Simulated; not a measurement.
System: AgI, space group P6_3mc (No. 186).

Input file:
```
crystal:
  lattice:
    - [4.6512919221, 0.0, 0.0]
    - [-2.3256459611, 4.028136965, 0.0]
    - [0.0, 0.0, 7.5978539869]
  atoms:
    - { symbol: Ag, position: [0.3333333333, 0.6666666667, 0.0024013965] }
    - { symbol: Ag, position: [0.6666666667, 0.3333333333, 0.5024013965] }
    - { symbol: I, position: [0.3333333333, 0.6666666667, 0.3774986035] }
    - { symbol: I, position: [0.6666666667, 0.3333333333, 0.8774986035] }
kpoints:
  mp_grid: { grid: [6, 6, 4] }
hamiltonian:
  xc: pbe
scf:
  occupations: { method: fixed }
dielectric: {}
```

Command:
```bash
dft run input.yaml --threads 2 --pin off --max-ram 29491MiB --backend cpu --events-out ev --progress --plain --runs-dir out
```

How it was computed, with an electronic-structure code: Born effective charges by linear response at the zone centre, in units of the proton charge, Cartesian axes of the given cell; DFT, PBE, plane waves, PAW. Level: PBE, no spin polarisation.

periodic directions 3; potentials PAW; wave cutoff 420 eV; k mesh 6×6×4.

What does the calculation give for the mean Born effective charge of each atom? The cases: Ag 1; Ag 2; I 1; I 2.

All are equal in size, 1.24 e, and the charges add up to 0.00 e. The diagonal components of each atom differ by at most 0.04 e.

```csv
atom,mean Born effective charge (e),Born charge xx (e),Born charge zz (e)
Ag 1,1.24,1.227,1.265
Ag 2,1.24,1.227,1.265
I 1,-1.24,-1.227,-1.265
I 2,-1.24,-1.227,-1.265
```

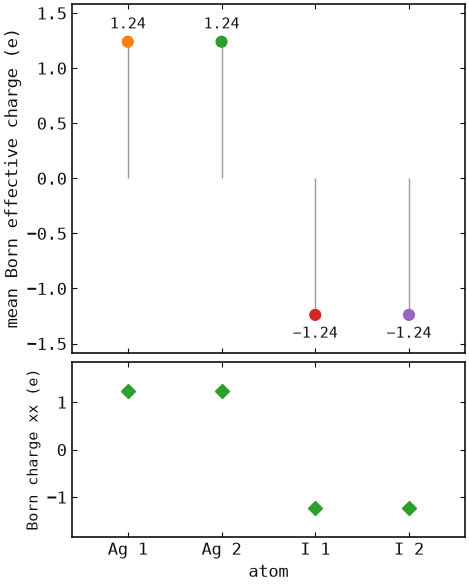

Cost: the run behind this (4 atoms in its input) took 2.2 min on 2 threads of AMD EPYC 7R13 (Zen 3), with a peak memory of 1.6 GiB. The host was shared, so the time is rough. The program was a development build.
